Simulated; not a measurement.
A structure file:

```
CELL_PARAMETERS angstrom
3.84088 0.00000 0.00000
-1.92044 3.32630 0.00000
0.00000 0.00000 6.27470
ATOMIC_POSITIONS crystal
Na 0.33333 0.66667 0.25000
Na 0.66667 0.33333 0.75000
```

**Describe what this structure looks like.**

The element is sodium. It takes space group P6_3/mmc (No. 194) on a primitive hexagonal lattice. The arrangement is known as hexagonal close-packed (Mg type). The cell holds two atoms. About every Na there are twelve Na in an anticuboctahedral arrangement at 3.84 Å. The bonds build a three-dimensional framework.

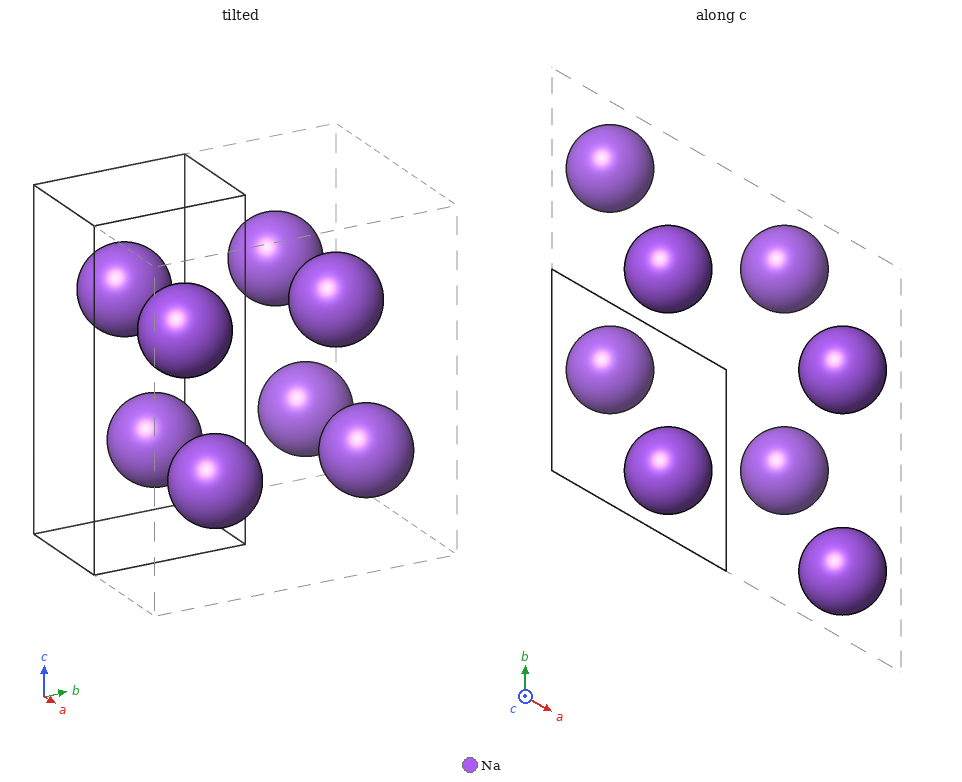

The crystal in a spheres-only representation, seen slightly off an axis and along the c axis. One conventional unit cell is drawn solid; the view covers 2×2×1 cells. Colours: sodium purple.

The model was built from a measured structure from the Crystallography Open Database. The cell was then strained or its atoms displaced on purpose. It went into a calculation with the program.

The run behind this (2 atoms in its input) needed 5.3 s of wall time on one thread of Arm Neoverse V1, with a peak memory of 0.3 GiB. The host was shared, so the time is rough. The program was a development build.
